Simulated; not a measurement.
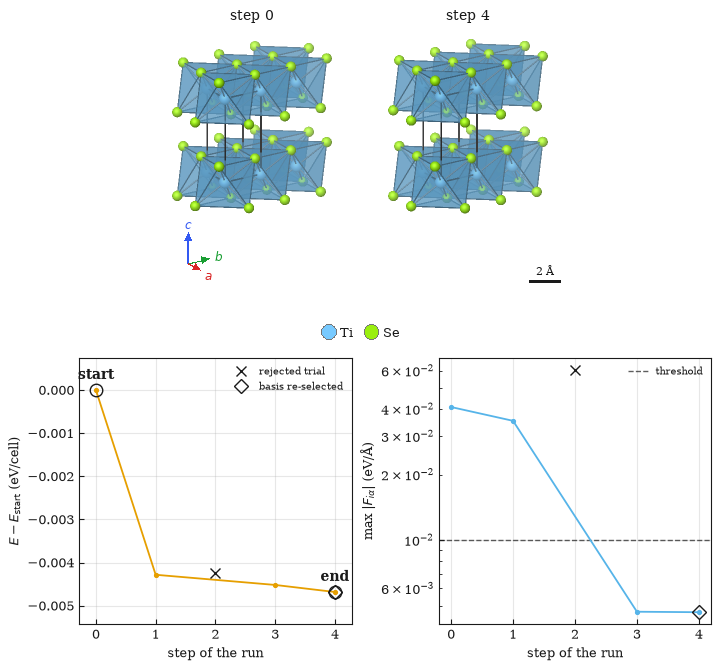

First and last geometry of a relaxation of crystalline TiSe₂ (set up in P-3m1), with the history of the run. Style: polyhedral. Shown: the cell of the calculation, repeated 1 × 2 × 1 with one cell outlined, slightly off an axis.

The calculation used an electronic-structure code, DFT PBEsol, scalar-relativistic, plane waves, PAW; settings changed.

Input file:
```yaml
crystal:
  lattice:
    - [3.6273863795, 0.0, 0.0]
    - [-1.8136931898, 3.141408754, 0.0]
    - [0.0, 0.0, 5.6533037163]
  atoms:
    - { symbol: Ti, position: [0.0, 0.0, 0.0] }
    - { symbol: Se, position: [0.3333333333, 0.6666666667, 0.2598249664] }
    - { symbol: Se, position: [0.6666666667, 0.3333333333, 0.7401750336] }
basis:
  ecutwfc: 420
kpoints:
  mp_grid: { grid: [12, 12, 6], shift: [0.5, 0.5, 0.5] }
hamiltonian:
  xc: pbesol
scf:
  occupations: { method: gaussian, width: 0.1 }
  n_extra_bands: 16
output:
  forces: true
  eigenvalues: true
  stress: true
relax:
  adjacent_minimum: "off"
  f_tol: 0.01
  max_steps: 50
  cell: { fix: [a, b, gamma], stress_tol: 0.1 }
```

Run as
```bash
dft run input.yaml --threads 2 --pin off --max-ram 5120MiB --backend cpu --events-out ev --progress --plain --runs-dir out
```

### Read the history and describe the run.

It converged. The largest moves relative to the cell, 0.026 Å, are those of Se2 and Se3. Se3 goes along +c. Ti stays in place. The volume changes by +2.4 %, with a = b unchanged at 3.627 Å, c 5.653 → 5.791 Å (+2.4 %). Near-neighbour distances that change, for instance: Ti1–Se2 2.558 → 2.564 Å. The space group stays P-3m1 (No. 164). Over 2 accepted moves (4 points after the start) the energy falls by 4.7 meV per cell of the calculation. Largest force component: 0.041 eV/Å at the start, 0.0047 eV/Å at the end. Pressure: −2.65 GPa at the start and −3.35 GPa at the end. The line search rejected the trial step at point 2 of the run, counted from 0. The SCF was repeated once at an unchanged geometry on a basis and grid sized afresh for the cell, which shifted the energy by 0.2 meV per cell of the calculation at most.

```csv
step,"E − E(0), meV/atom","largest force component, eV/Å","pressure, GPa","volume, Å³/atom",note
0,0.00,0.0408,-2.65,21.473,
1,-1.43,0.0353,-3.25,22.035,
2,-1.41,0.0605,-3.61,21.956,rejected
3,-1.51,0.0047,-3.35,21.996,
4,-1.56,0.0047,-3.35,21.996,"same geometry, new basis"
```

Limits of the set-up: without a dispersion correction the spacing of layers or molecules that only dispersion holds together is unreliable.

Time and hardware: a run of the calculation behind this (3 atoms in its input) took 70 s on 2 threads of Arm Neoverse V1, with a peak memory of 0.7 GiB. The host was shared with other jobs. The program was a development build.
